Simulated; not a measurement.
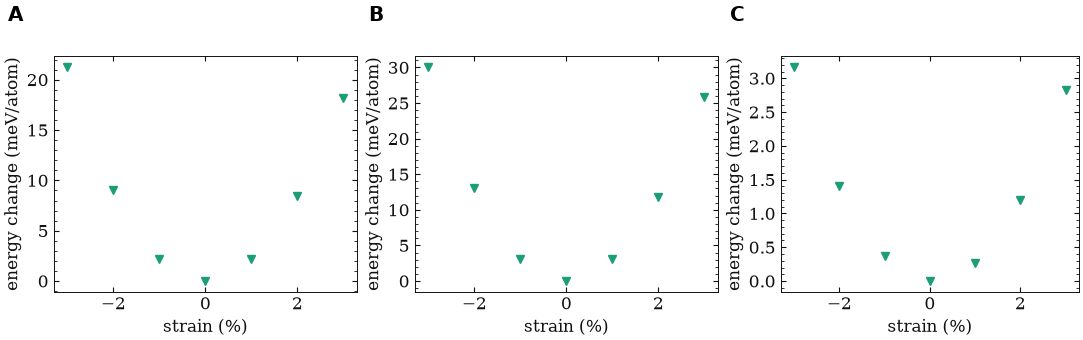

Each panel shows the energy change against strain for one of these solids: BaZn, Pm-3m (No. 221), 31.8 Å³/atom, strain kind isotropic; FeSi₂, P4/mmm (No. 123), 12.2 Å³/atom, strain kind biaxial ab; LiMg, R-3m (No. 166), 20.8 Å³/atom, strain kind clamped c.

Method: energy, stress and cell of a relaxed crystal along a series of strains, atoms and what the cell freedom names relaxed within the symmetry; stress is positive in compression; plane waves with PAW datasets, Γ-centred k mesh; energies extrapolated to zero smearing. Level: PBEsol, no spin polarisation.

Question: Which panel belongs to which solid?

Answer: A is BaZn (energy change from 0.00 meV/atom to 21.28 meV/atom); B is FeSi₂ (energy change from 0.00 meV/atom to 30.09 meV/atom); C is LiMg (energy change from 0.00 meV/atom to 3.17 meV/atom).

For FeSi₂, limits of the calculation: no spin polarisation, a magnetic state may lie lower.

Wall time of the runs: PBEsol single point (15 runs, 2 to 6 atoms), 3.4 to 19 s each; PBEsol cell relaxation (6 runs, 3 atoms), 36 to 64 s each. They ran on one thread (processor not recorded). The times give a sense of scale, and aren't a controlled comparison. The program was a development build.
